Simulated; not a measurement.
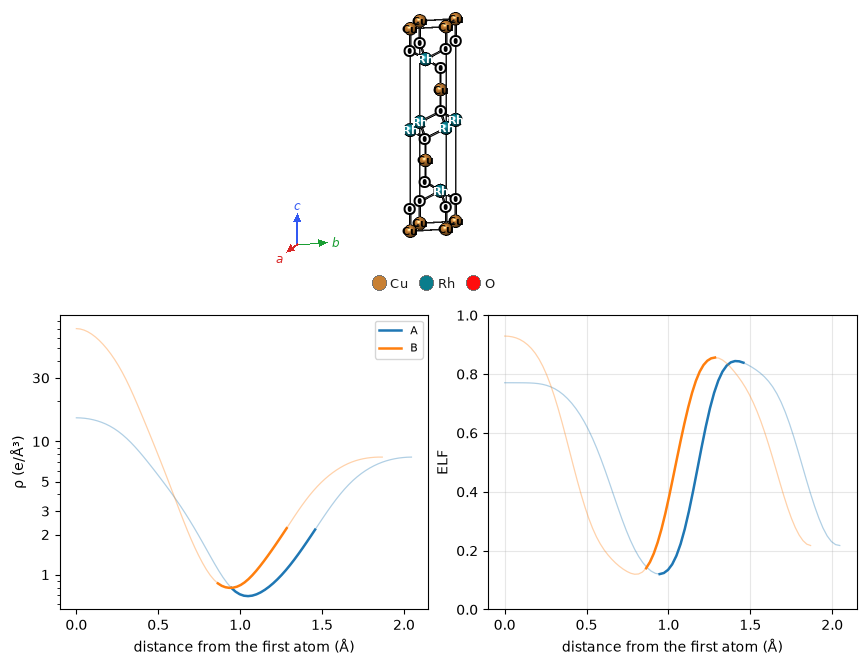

Figure 1: CuRhO$_{2}$. Valence charge density (pseudo) and ELF along straight lines between neighbouring atoms. Thin, pale parts lie inside the atomic spheres. The structure is drawn too.

Space group R-3m; computed without spin polarisation; Hubbard U of 4 eV on Cu d only.

The calculation used DFT PBE+U+D3(BJ), scalar-relativistic, plane waves, PAW.

Core electrons are frozen (PAW), and the valence fields are smoothed inside the atomic spheres.

```
CELL_PARAMETERS angstrom
3.07930 0.00000 0.00000
-1.53965 2.66675 0.00000
0.00000 0.00000 17.28169
ATOMIC_POSITIONS crystal
Cu 0.00000 0.00000 0.00000
Cu 0.66667 0.33333 0.33333
Cu 0.33333 0.66667 0.66667
Rh 0.33333 0.66667 0.16667
Rh 0.00000 0.00000 0.50000
Rh 0.66667 0.33333 0.83333
O 0.00000 0.00000 0.10808
O 0.66667 0.33333 0.44141
O 0.33333 0.66667 0.77475
O 0.66667 0.33333 0.22525
O 0.33333 0.66667 0.55859
O 0.00000 0.00000 0.89192
```

Q: Which curve belongs to which contact (Cu–O and Rh–O)? The first atom named is at distance zero.

A: Curve A: Rh–O (2.05 Å): the density is about 0.69 e/Å³ at the midpoint; the ELF peaks at about 0.85 in the valence shell of O, 0.6 Å from its nucleus, and is about 0.15 at the midpoint. Curve B: Cu–O (1.87 Å): the density is about 0.8 e/Å³ at the midpoint; the ELF peaks at about 0.85 in the valence shell of O, 0.6 Å from its nucleus, and is about 0.25 at the midpoint: no localised pair shows between them.

The PBE+U+D3(BJ) cell relaxation behind this (4 atoms in its input) took 30 s of wall time on 2 threads of AMD EPYC 7R43 (Zen 3), with a peak memory of 0.71 GiB. Launch command: `dft run input.yaml --threads 2 --pin off --max-ram 5120MiB --backend cpu --events-out ev --progress --plain --runs-dir out`. The host was shared with other jobs. The program was a development build.
